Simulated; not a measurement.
System: CoPtO₂ (space group R-3m).

How it was computed, with an electronic-structure code: plane-wave DFT, collinear spins; energies at scaled volumes of the given cell, shape and fractions fixed, counted from the fit's minimum, third-order Birch-Murnaghan fit. All runs: collinear spin.

- k mesh: 11×11×11
- occupations: Fermi–Dirac
- smearing width: 0.05 eV
- potentials: built-in PAW
- wave cutoff: 420 eV
- density cutoff: 1680 eV

What does the calculation give for the energy against volume, with one curve for each functional? The cases: PBEsol; LDA.

The fitted equilibrium volumes, smallest first, are LDA 9.81, PBEsol 10.08 Å³/atom. The fitted bulk moduli, smallest first, are PBEsol 276.7, LDA 302.0 GPa.

PBEsol:
```json
{"volume (Å³/atom)": "9.64", "energy (meV/atom)": "17.80"}
{"volume (Å³/atom)": "9.85", "energy (meV/atom)": "4.80"}
{"volume (Å³/atom)": "10.05", "energy (meV/atom)": "0.06"}
{"volume (Å³/atom)": "10.26", "energy (meV/atom)": "2.66"}
{"volume (Å³/atom)": "10.46", "energy (meV/atom)": "11.76"}
{"volume (Å³/atom)": "10.67", "energy (meV/atom)": "26.63"}
{"volume (Å³/atom)": "10.87", "energy (meV/atom)": "46.62"}
```

LDA:
```json
{"volume (Å³/atom)": "9.64", "energy (meV/atom)": "2.76"}
{"volume (Å³/atom)": "9.85", "energy (meV/atom)": "0.14"}
{"volume (Å³/atom)": "10.05", "energy (meV/atom)": "5.44"}
{"volume (Å³/atom)": "10.26", "energy (meV/atom)": "17.75"}
{"volume (Å³/atom)": "10.46", "energy (meV/atom)": "36.25"}
{"volume (Å³/atom)": "10.67", "energy (meV/atom)": "60.22"}
{"volume (Å³/atom)": "10.87", "energy (meV/atom)": "89.04"}
```

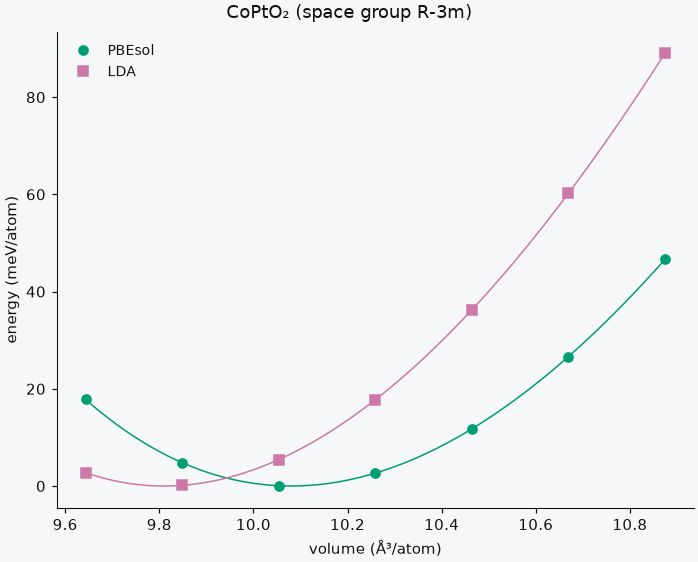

Limits of the calculation: spin-orbit coupling left out, heavy elements; the atomic fractions, and in a volume scan the shape, are frozen while scaling, which makes layered, chain and framework solids too stiff.

Wall-clock times with 4 atoms in the input: LDA single point (7 runs), 20 to 31 s each; PBEsol single point (7 runs), 23 to 34 s each; LDA equation of state, 3 min; PBEsol equation of state, 3.2 min. They ran on one thread of Intel Xeon at 2.3 GHz. Each time covers all that its run computed. The hosts were shared, so the times are rough. The program was a development build.
